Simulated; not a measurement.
A series of calculations on SiS2

## 1. Relaxation

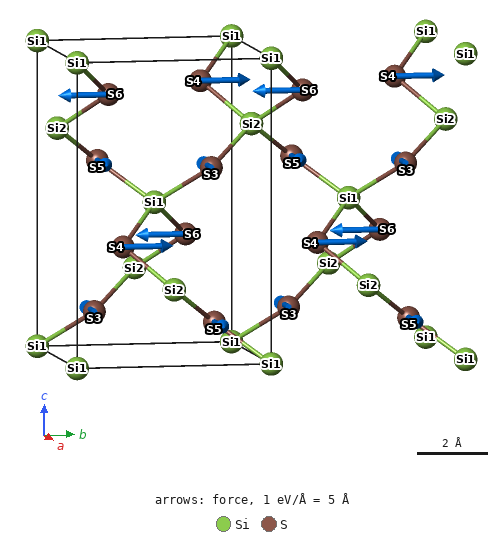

Starting geometry of a crystal of SiS$_{2}$ (set up in I-42d) with the computed forces as blue arrows. Style: ball-and-stick. Shown: the conventional cell (2 times the calculation's cell), repeated 1 × 2 × 1 with one cell outlined, slightly off an axis. Lengths and directions refer to the drawn axes.

Case: volume × 1.06, shape and atoms relaxed.

All numbers below come from DFT r2SCAN, scalar-relativistic, plane waves, PAW.

The input:
```yaml
crystal:
  lattice:
    - [-2.8398965399, 2.8398965399, 4.4071740047]
    - [2.8398965399, -2.8398965399, 4.4071740047]
    - [2.8398965399, 2.8398965399, -4.4071740047]
  atoms:
    - { symbol: Si, position: [0.0, 0.0, 0.0] }
    - { symbol: Si, position: [0.75, 0.25, 0.5] }
    - { symbol: S, position: [0.375, 0.3369516758, 0.4619516758] }
    - { symbol: S, position: [0.6630483242, 0.125, 0.0380483242] }
    - { symbol: S, position: [0.875, 0.9130483242, 0.5380483242] }
    - { symbol: S, position: [0.0869516758, 0.625, 0.9619516758] }
basis:
  ecutwfc: 500
kpoints:
  mp_grid: { grid: [6, 6, 6] }
hamiltonian:
  xc: r2scan
scf:
  occupations: { method: gaussian, width: 0.02 }
output:
  forces: true
  stress: true
  eigenvalues: true
relax:
  adjacent_minimum: "off"
  f_tol: 0.01
  max_steps: 30
  cell: { stress_tol: 0.1, fix: [volume] }
```

Run as
```bash
dft run input.yaml --threads 2 --pin off --max-ram 5120MiB --backend cpu --events-out ev --progress --plain --runs-dir out
```

**What follows when this structure is relaxed?**

It isn't relaxed: the largest force vector, on S atoms, is 0.29 eV/Å. The atoms end up moving mostly along the starting forces (cosine between the two patterns 1.00). The largest moves relative to the cell, 0.033 Å, are those of S3, S4, S5 and S6. S6 goes along −b. Si stays in place. The drawn cell changes at constant volume: a = b 5.680 → 5.704 Å (+0.4 %), c 8.814 → 8.739 Å (−0.9 %). Among the contacts that change: Si1–S3 2.163 → 2.147 Å. The space group stays I-42d (No. 122). Over 2 accepted moves (3 points after the start) the energy falls by 3.1 meV per atom. The largest force component goes from 0.29 to 0.0066 eV/Å. The pressure goes from −2.87 to −1.47 GPa. At 1 point the geometry stayed and the basis and grid were re-selected for the new cell (energy shift of less than 0.05 meV per atom at most each time).

## 2. Relaxation

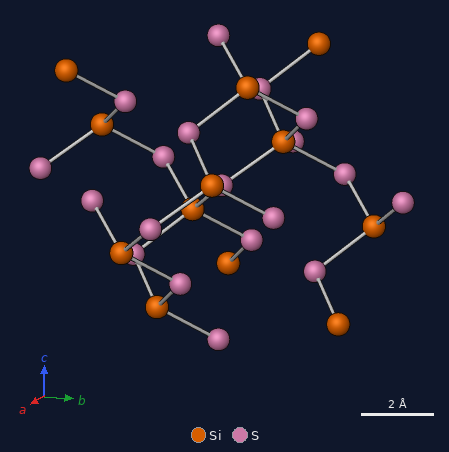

Starting structure of solid SiS$_{2}$ (set up in I-42d). Style: ball-and-stick. Shown: the atoms within 5.8 Å of the atom that moves most (axes of the conventional cell (2 times the calculation's cell)), slightly off an axis. Lengths and directions refer to the drawn axes.

Level of theory: DFT r2SCAN, scalar-relativistic, plane waves, PAW.

Input file:
```yaml
crystal:
  lattice:
    - [-2.71, 2.71, 4.359]
    - [2.71, -2.71, 4.359]
    - [2.71, 2.71, -4.359]
  atoms:
    - { symbol: Si, position: [0.0, 0.0, 0.0] }
    - { symbol: Si, position: [0.75, 0.25, 0.5] }
    - { symbol: S, position: [0.375, 0.3522, 0.4772] }
    - { symbol: S, position: [0.6478, 0.125, 0.0228] }
    - { symbol: S, position: [0.875, 0.8978, 0.5228] }
    - { symbol: S, position: [0.1022, 0.625, 0.9772] }
basis:
  ecutwfc: 500
kpoints:
  mp_grid: { grid: [6, 6, 6] }
hamiltonian:
  xc: r2scan
scf:
  occupations: { method: gaussian, width: 0.02 }
output:
  forces: true
  stress: true
  eigenvalues: true
relax:
  adjacent_minimum: "off"
  f_tol: 0.005
  max_steps: 80
  cell: { stress_tol: 0.05 }
```

Command:
```bash
dft run input.yaml --threads 2 --pin off --max-ram 5120MiB --backend cpu --events-out ev --progress --plain --runs-dir out
```

Q: Where does the relaxation end?

A: The largest moves relative to the cell, 0.053 Å, are those of S3, S4, S5 and S6. S3 goes along −a. Si stays in place. The volume changes by +4.7 %, with a = b 5.420 → 5.554 Å (+2.5 %), c 8.718 → 8.697 Å (−0.2 %). Near-neighbour distances that change, for instance: Si1–S3 2.131 → 2.138 Å. The space group stays I-42d (No. 122). Over 4 accepted moves (5 points after the start) the energy falls by 4.4 meV per atom. Largest force component: 0.0021 eV/Å at the start, 0.0019 eV/Å at the end. The pressure goes from 1.47 to −0.01 GPa. The SCF was repeated once at an unchanged geometry on a basis and grid sized afresh for the cell, which shifted the energy by 0.1 meV per atom at most.

Step by step:

| step | E − E(0), meV/atom | largest force component, eV/Å | pressure, GPa | volume, Å³/atom | note |
| --- | --- | --- | --- | --- | --- |
| 0 | 0.00 | 0.0021 | 1.47 | 21.342 |  |
| 1 | -3.08 | 0.0931 | -0.10 | 22.626 |  |
| 2 | -4.09 | 0.0240 | 0.07 | 22.303 |  |
| 3 | -4.31 | 0.0244 | 0.13 | 22.335 |  |
| 4 | -4.32 | 0.0020 | -0.01 | 22.355 |  |
| 5 | -4.41 | 0.0019 | -0.01 | 22.355 | same geometry, new basis |

The end point in the same view:

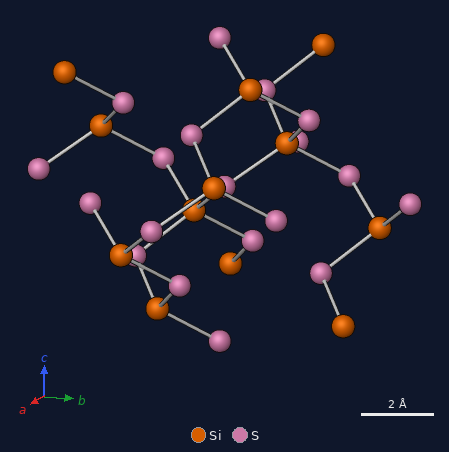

## 3. A change

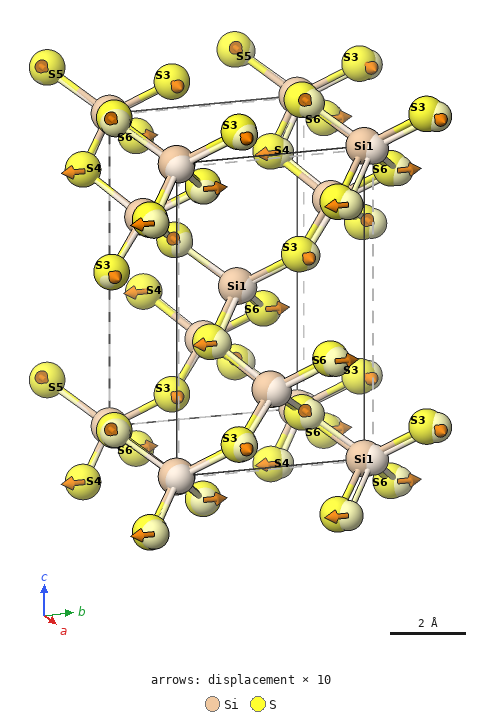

Solid SiS2 (set up in I-42d), drawn pale, and a changed version of it, drawn solid. The orange arrows show how the atoms are displaced (without the part that the change of the cell carries along), magnified 10 times. Style: ball-and-stick. Shown: the conventional cell (2 times the calculation's cell), slightly off an axis. Lengths and directions refer to the drawn axes.

Method: DFT r2SCAN, scalar-relativistic, plane waves, PAW. (plane-wave cutoff 500 eV; k-point mesh 6 × 6 × 6; occupations gaussian; smearing width 0.02 eV; no spin polarisation)

Question: Describe the change and its computed effect.

Answer: The volume is changed by −6.0 %. The cell's shape and the atoms are relaxed at that volume. Energy change: +7.9 meV per atom. The pressure goes from 0.0 to 2.0 GPa. The volume changes by −6.0 %, with a = b 5.554 → 5.370 Å (−3.3 %), c 8.697 → 8.744 Å (+0.5 %). The largest moves relative to the cell, 0.069 Å, are those of S atoms. Si stays in place. Among the bonded contacts that change: S–Si 2.138 → 2.128 Å. The space group stays I-42d (No. 122).

Wall-clock times with 6 atoms in the input: r2SCAN fixed-volume relaxation (2 runs), 45 to 66 s each; r2SCAN cell relaxation, 63 s; r2SCAN single point, 93 s. They ran on 2 threads of Arm Neoverse V1. The times give a sense of scale, and aren't a controlled comparison. The hosts were shared with other jobs. The program was a development build.
